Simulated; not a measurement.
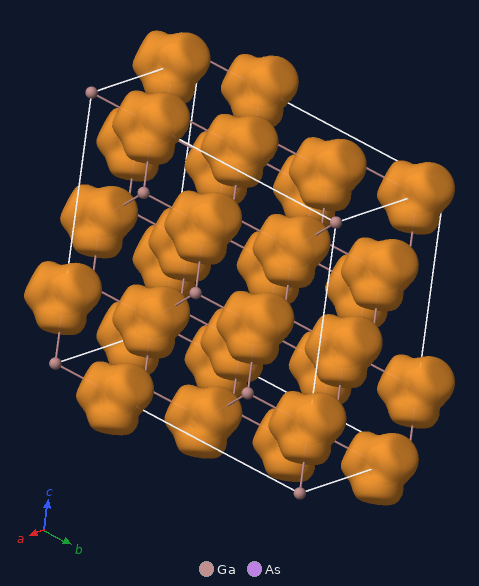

GaAs. Isosurface of the ELF at 0.6 (orange), seen slightly off an axis. Core shells and regions of very low density are left out. Sticks mark near contacts.

Space group F-43m; a cell that goes back to a database of computed crystals (as listed there, or changed since), not necessarily the ambient phase.

All numbers below come from DFT PBEsol, scalar-relativistic, plane waves, PAW.

Core electrons are frozen (PAW), and the valence fields are smoothed inside the atomic spheres.

```yaml
crystal:
  lattice:
    - [5.65795, 5.65795, -5.65795]
    - [-5.65795, -5.65795, -5.65795]
    - [-5.65795, 5.65795, 5.65795]
  atoms:
    - { symbol: Ga, position: [0.25000, 0.00000, 0.75000] }
    - { symbol: Ga, position: [0.50000, 0.75000, 0.75000] }
    - { symbol: Ga, position: [0.75000, 0.50000, 0.75000] }
    - { symbol: Ga, position: [0.75000, 0.00000, 0.25000] }
    - { symbol: Ga, position: [0.00000, 0.00000, 0.00000] }
    - { symbol: Ga, position: [0.25000, 0.75000, 0.00000] }
    - { symbol: Ga, position: [0.50000, 0.50000, 0.00000] }
    - { symbol: Ga, position: [0.75000, 0.25000, 0.00000] }
    - { symbol: Ga, position: [0.00000, 0.25000, 0.75000] }
    - { symbol: Ga, position: [0.50000, 0.00000, 0.50000] }
    - { symbol: Ga, position: [0.75000, 0.75000, 0.50000] }
    - { symbol: Ga, position: [0.00000, 0.75000, 0.25000] }
    - { symbol: Ga, position: [0.25000, 0.50000, 0.25000] }
    - { symbol: Ga, position: [0.50000, 0.25000, 0.25000] }
    - { symbol: Ga, position: [0.00000, 0.50000, 0.50000] }
    - { symbol: Ga, position: [0.25000, 0.25000, 0.50000] }
    - { symbol: As, position: [0.25000, 0.00000, 0.00000] }
    - { symbol: As, position: [0.50000, 0.75000, 0.00000] }
    - { symbol: As, position: [0.75000, 0.50000, 0.00000] }
    - { symbol: As, position: [0.75000, 0.00000, 0.50000] }
    - { symbol: As, position: [0.00000, 0.00000, 0.25000] }
    - { symbol: As, position: [0.25000, 0.75000, 0.25000] }
    - { symbol: As, position: [0.50000, 0.50000, 0.25000] }
    - { symbol: As, position: [0.75000, 0.25000, 0.25000] }
    - { symbol: As, position: [0.00000, 0.25000, 0.00000] }
    - { symbol: As, position: [0.50000, 0.00000, 0.75000] }
    - { symbol: As, position: [0.75000, 0.75000, 0.75000] }
    - { symbol: As, position: [0.00000, 0.75000, 0.50000] }
    - { symbol: As, position: [0.25000, 0.50000, 0.50000] }
    - { symbol: As, position: [0.50000, 0.25000, 0.50000] }
    - { symbol: As, position: [0.00000, 0.50000, 0.75000] }
    - { symbol: As, position: [0.25000, 0.25000, 0.75000] }
```

### Where are the electrons localised?

At this value the surface marks out 16 regions on As in which the atom's valence shell and bonds are merged, counted in one cell of 32 atoms. Any copies at cell faces, edges or corners count once. Profiles from the grid: Ga–As (2.45 Å): the ELF peaks at about 0.80 between the atoms (a covalent bond).

### Does the calculation make it a metal, or give it a gap?

It is gapped, with a Kohn–Sham gap of 0.43 eV on the k-point mesh, an upper bound to the gap of this method.

The PBEsol single point behind this (32 atoms in its input) took 45 s of wall time on 4 threads of Intel Xeon Platinum 8259CL (Skylake/Cascade Lake), with a peak memory of 3.3 GiB. The command was `dft run input.yaml --threads 4 --pin off --max-ram 8192MiB --backend cpu --events-out ev --progress --plain --runs-dir out`. The host was shared, and the program was a development build.
